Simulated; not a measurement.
Input structure:

```
CELL_PARAMETERS angstrom
2.86241 0.00000 0.00000
0.00000 10.55863 0.00000
0.00000 0.00000 4.40058
ATOMIC_POSITIONS crystal
Cu 0.50000 0.66725 0.25000
Cu 0.00000 0.83275 0.75000
O 0.00000 0.55149 0.25000
O 0.50000 0.94851 0.75000
O 0.00000 0.78897 0.25000
O 0.50000 0.71103 0.75000
Cu 0.00000 0.16725 0.25000
Cu 0.50000 0.33275 0.75000
O 0.50000 0.05149 0.25000
O 0.00000 0.44851 0.75000
O 0.50000 0.28897 0.25000
O 0.00000 0.21103 0.75000
```

What does this file describe?

The solid is CuO2. The lattice is base-centred orthorhombic and the space group Cmcm (No. 63). Counting shared atoms by their share gives 4 Cu, 8 O, or 12 atoms. The polyhedra are CuO6 octahedra; they share corners and edges. The coordination shell of Cu holds six O in a distorted octahedral arrangement at 1.88 to 2.25 Å. O takes two kinds of site: 4c with two Cu in a bent arrangement at 1.88 Å; 4c with four Cu at 1.92 to 2.25 Å. Some metal-metal contacts may not be counted. The contacts within bonding distance build CuO2 layers parallel to (010).

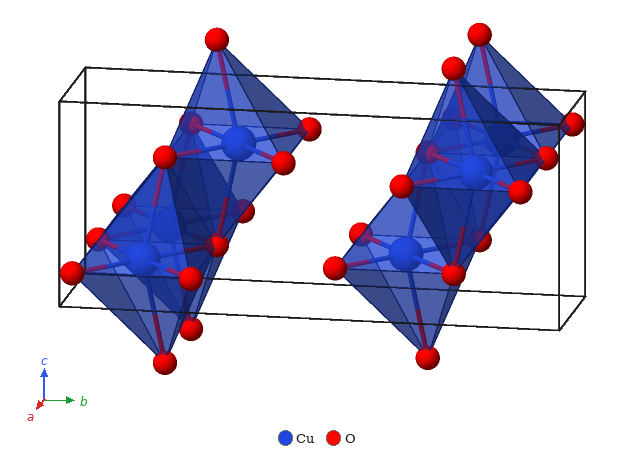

Polyhedral model, viewed slightly off an axis. The conventional unit cell is drawn as a box. A few atoms beyond the faces are included.

The structure comes from a structure listed in the Materials Project. Earlier steps of the study may have refined or changed the cell and positions. It went into a calculation with the program.

At this level of theory the cell isn't at rest (stretched, at -7 GPa and forces up to 0.6 eV/Å), so its distances can differ from those at equilibrium, the more so the softer the solid.

Run time: a run of the PBE single point behind this (6 atoms in its input) took 38 s of wall time on one thread of Arm Neoverse V1, with a peak memory of 0.71 GiB. The command was `dft run input.yaml --threads 1 --pin off --max-ram 2560MiB --backend cpu --events-out ev --progress --plain --runs-dir out`. The host was shared, and the program was a development build.
